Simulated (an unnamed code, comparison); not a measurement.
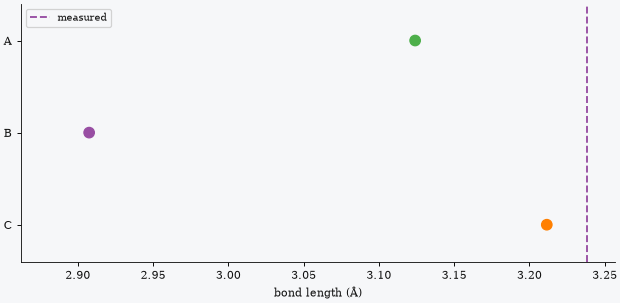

The plot gives the computed distance Mn–Mn by several levels of theory beside the measured value for CaMn₂Bi₂ (trigonal La2O3-type), space group P-3m1 (No. 164). The labels are replaced by letters. In alphabetical order the cases are: LDA; PBE; r2SCAN.

Method: density functional and related methods for the ideal system with static nuclei, beside a published experiment (unnamed code).

- measurement temperature: 296 K

The measurement: single-crystal XRD; Bi self-flux grown crystal.

**Which letter stands for which level of theory?**

A: PBE (3.124 Å); B: LDA (2.908 Å); C: r2SCAN (3.212 Å).

Keep in mind: about the measurement and the calculation: same nearest-neighbour distance in the puckered honeycomb; runs made as convergence tests (coarser mesh, lower cutoff, thinner slab) are left out here.

Notes kept with the whole set of runs made for this paper; some concern runs or levels that aren't shown here:
- the PBE run may lie on a higher electronic state than the lowest, so its differences and fits are less sure
- the r2SCAN run may lie on a higher electronic state than the lowest, so its differences and fits are less sure
- the LDA run may lie on a higher electronic state than the lowest, so its differences and fits are less sure
- the PBE (300 eV and coarse mesh) run may lie on a higher electronic state than the lowest, so its differences and fits are less sure
- Formation energies are given only at levels for which runs of the elements are at hand.
- Runs in an order other than the parallel one start from the cell relaxed with parallel moments.
- Several LDA runs start on purpose from the saved state of the run before and warn of a different spin seed; their moments stay within 0.005 μB of the ground state's.
- Several PBE (300 eV and coarse mesh) runs start on purpose from the saved state of the run before and warn of a different spin seed; their moments stay within 0.005 μB of the ground state's.
- Several PBE runs start on purpose from the saved state of the run before and warn of a different spin seed; their moments stay within 0.005 μB of the ground state's.
- Several r2SCAN runs start on purpose from the saved state of the run before and warn of a different spin seed; their moments stay within 0.005 μB of the ground state's.
- The PBE (300 eV and coarse mesh) energy-volume fit is poor and is not used.
- The PBE without spin polarisation relaxation changes the shape of the cell by up to 25 % along one direction and so leaves the measured structure; properties taken at that cell are left out.
- the start cell is a database cell that was itself relaxed by computation, not a measured one; it is no yardstick for the cells computed here.

Timing: 6 of the runs behind this (unnamed code; inputs of 5 to 10 atoms) needed 2.5 to 9.2 min of wall time each (median 5 min), on 1 to 4 threads of various AMD EPYC, Arm Neoverse and Intel Xeon processors. For example: r2SCAN cell relaxation, 2.5 min on 4 threads; PBE cell relaxation (2 runs), 2.6 to 5.3 min each on 4 threads; LDA cell relaxation, 4.7 min on 4 threads; PBE single point, 9.2 min on 4 threads. Launch command of the longest: `dft run input.yaml --threads 4 --pin off --max-ram 10240MiB --backend cpu --events-out ev --progress --plain --runs-dir out`. Each time covers all that its run computed. The hosts were shared, and the unnamed code was a development build.
